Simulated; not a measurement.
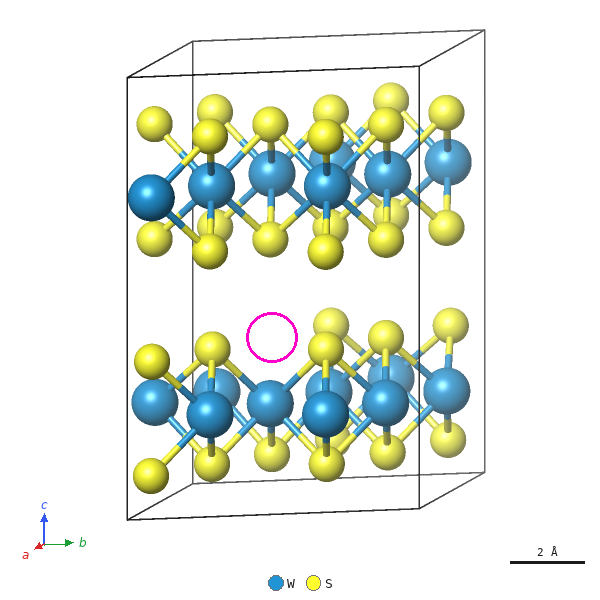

View slightly off an axis, drawn as a ball-and-stick model. The edges of the supercell are marked. The host is WS2, in a cell of 42 sites, and the cell carries a charge of -1. A ring marks the defect's site.

### What imperfection does the supercell contain?

A sulfur vacancy. Around the empty site lie three W at about 2.4 Å.

Results below were computed with an electronic-structure code, DFT PBE+D3(BJ), scalar-relativistic, plane waves, PAW; the settings were plane-wave cutoff 420 eV, a 2×2×2 mesh of k-points, Gaussian smearing of 0.01 eV, collinear spins.

### Is a magnetic moment found?

Yes, a net moment of 1.0 μB per cell in this solution.

The atoms were relaxed in the host's cell with the program, DFT PBE+D3(BJ), scalar-relativistic, plane waves, PAW.

Cost: the PBE+D3(BJ) relaxation behind this (41 atoms in its input) took 3.5 min (wall time) on 4 threads of Arm Neoverse V1, with a peak memory of 3.4 GiB. The machine was shared with other jobs. The program was a development build.
